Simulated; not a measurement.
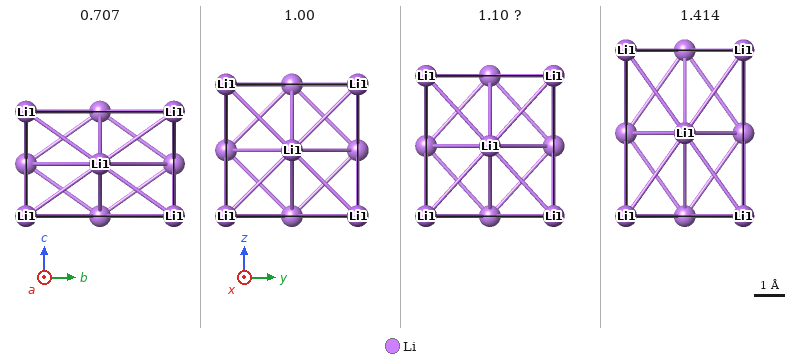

Solid Li (Fm-3m): the ratio of the cell's length along z to its lengths across, counted as 1 for the reference, is changed at fixed volume (a tetragonal or Bain path), with the atoms kept at their fractional coordinates. x, y and z are the Cartesian axes of the input. A ball-and-stick model of the conventional cell (4 times the calculation's cell), seen along the a axis. Lengths and directions refer to the drawn axes.

Theory: DFT PBE+D3(BJ), scalar-relativistic, plane waves, PAW. Set-up: plane-wave cutoff 420 eV; k-point mesh 20 × 20 × 20; occupations gaussian; smearing width 0.15 eV; no spin polarisation. Energies (free energies at the smearing named) are counted from the cell as listed in its source, which wasn't relaxed.

```json
{"axial ratio over its reference value": "0.707", "ΔE (meV/atom)": "1.4"}
{"axial ratio over its reference value": "0.780", "ΔE (meV/atom)": "1.4"}
{"axial ratio over its reference value": "0.850", "ΔE (meV/atom)": "1.3"}
{"axial ratio over its reference value": "0.920", "ΔE (meV/atom)": "0.7"}
{"axial ratio over its reference value": "1.000", "ΔE (meV/atom)": "0.0"}
{"axial ratio over its reference value": "1.100", "ΔE (meV/atom)": "?"}
{"axial ratio over its reference value": "1.200", "ΔE (meV/atom)": "10.4"}
{"axial ratio over its reference value": "1.300", "ΔE (meV/atom)": "25.1"}
{"axial ratio over its reference value": "1.414", "ΔE (meV/atom)": "53.8"}
```

Q: One row is withheld. What is its energy?

A: A straight line between the two neighbours gives 5.2 meV/atom. A cubic through the four nearest rows (0.920, 1.000, 1.200, 1.300) gives, with Lagrange weights, (−0.2350)(0.7) + (0.7500)(0.0) + (0.6429)(10.4) + (−0.1579)(25.1) = 2.6 meV/atom. The calculation gives 2.2 meV/atom, so the cubic is 0.4 meV/atom too high and the straight line 3.0 meV/atom too high, as the curve bends upwards here.

The whole profile:

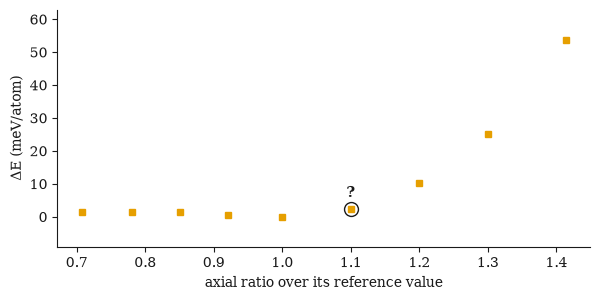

Run times: 9 of the runs behind this (PBE+D3(BJ) single point) took 1.7 to 5.3 s of wall time each (median 4 s), on one thread (processor not recorded). Launch command: `dft run input.yaml --threads 1 --pin off --max-ram 1228MiB --backend cpu --events-out ev --progress --plain --runs-dir out`. The program was a development build.
